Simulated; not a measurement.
System: HfSi.

Input file:

```
crystal:
  lattice:
    - [6.7194847493, 0.0, 0.0]
    - [0.0, 3.7032452379, 0.0]
    - [0.0, 0.0, 5.2017439112]
  atoms:
    - { symbol: Hf, position: [0.1755908222, 0.25, 0.1264896848] }
    - { symbol: Hf, position: [0.3244091778, 0.75, 0.6264896848] }
    - { symbol: Hf, position: [0.6755908222, 0.25, 0.3735103152] }
    - { symbol: Hf, position: [0.8244091778, 0.75, 0.8735103152] }
    - { symbol: Si, position: [0.0430603597, 0.25, 0.6402012503] }
    - { symbol: Si, position: [0.4569396403, 0.75, 0.1402012503] }
    - { symbol: Si, position: [0.5430603597, 0.25, 0.8597987497] }
    - { symbol: Si, position: [0.9569396403, 0.75, 0.3597987497] }
basis:
  ecutwfc: 420
kpoints:
  mp_grid: { grid: [6, 10, 8] }
hamiltonian:
  xc: pbesol
scf:
  occupations: { method: gaussian, width: 0.15 }
output:
  forces: true
  stress: true
  eigenvalues: true
  write_density: true
  write_potential: true
  elf: true
  volumetric_format: npy
```

Run with:

```sh
dft run input.yaml --threads 2 --pin off --max-ram 5120MiB --backend cpu --events-out ev --progress --plain --runs-dir out
```

Below, planes, directions and counts refer to the conventional cell (a = 6.72 Å, b = 3.70 Å, c = 5.20 Å, α = 90.00°, β = 90.00°, γ = 90.00°).

Space group Pnma; changed on purpose from its base cell (strain -0.015 along x and y, +0.000 along z, atoms carried along); computed pressure about 5 GPa in this cell.

The calculation used an electronic-structure code, DFT PBEsol, scalar-relativistic, plane waves, PAW.

**Predict the valence pseudo-density and electron localisation function between the atoms.**

Hf–Si (2.65 Å): the density is about 0.34 e/Å³ at the midpoint; the ELF peaks at about 0.70 in the valence shell of Si, 0.9 Å from its nucleus, and is about 0.30 at the midpoint.

**Metal or insulator at this level of theory?**

It has no gap at the Fermi level in this calculation.

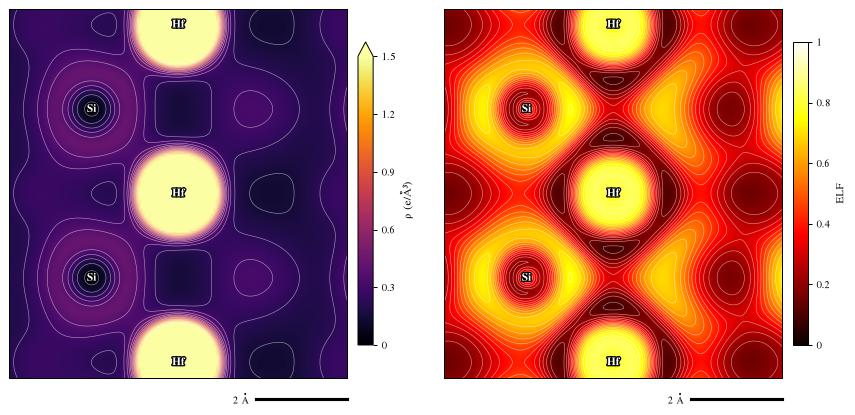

Computed valence pseudo-density and electron localisation function on the (001) plane of the conventional cell, in this order. 

In a PAW calculation such maps are meaningful between the atoms, not at the nuclei.

The PBEsol single point behind this (8 atoms in its input) took 38 s on 2 threads of Intel Xeon Platinum 8259CL (Skylake/Cascade Lake), with a peak memory of 1 GiB. The host was shared, and the program was a development build.
